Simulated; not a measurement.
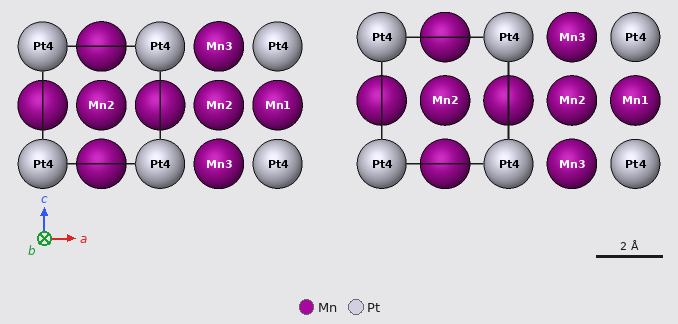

Two geometries of solid Mn3Pt (set up in Pm-3m), drawn at one scale. One is the start of a relaxation, the other its converged end. Style: spheres-only. Shown: the cell of the calculation, repeated 2 × 1 × 1 with one cell outlined, along the b axis.

Theory: DFT LDA, scalar-relativistic, plane waves, PAW. Settings: plane-wave cutoff 420 eV; k-point mesh 12 × 12 × 12; occupations gaussian; smearing width 0.1 eV; collinear spin; cell and atoms relaxed; force threshold 0.005 eV/Å; at most 50 steps.

Which geometry has the lower energy?

Answer. The left one is the relaxed one. Case: relaxed again under DFT LDA, scalar-relativistic, plane waves, PAW. Over 3 accepted moves (5 points after the start) the energy falls by 475 meV per atom. All forces vanish by symmetry, so only the cell relaxes. The pressure goes from −38.49 to −0.05 GPa. The line search rejected the trial step at point 2 of the run. At 1 point the geometry stayed and the basis and grid were re-selected for the new cell (energy shift of 0.7 meV per atom at most each time). No atom moves by more than 0.005 Å relative to the cell. The volume changes by −20.6 %, with a = b = c 3.845 → 3.561 Å (−7.4 %). Near-neighbour distances that change, for instance: Mn1–Mn2 2.719 → 2.518 Å, Mn1–Pt4 2.719 → 2.518 Å. The space group stays Pm-3m (No. 221). The program noted that the starting moments weren't kept. The run may lie on a higher electronic state than the lowest, so the end point isn't shown to be the ground-state structure. The run took of the order of 4 core-minutes on a shared host.
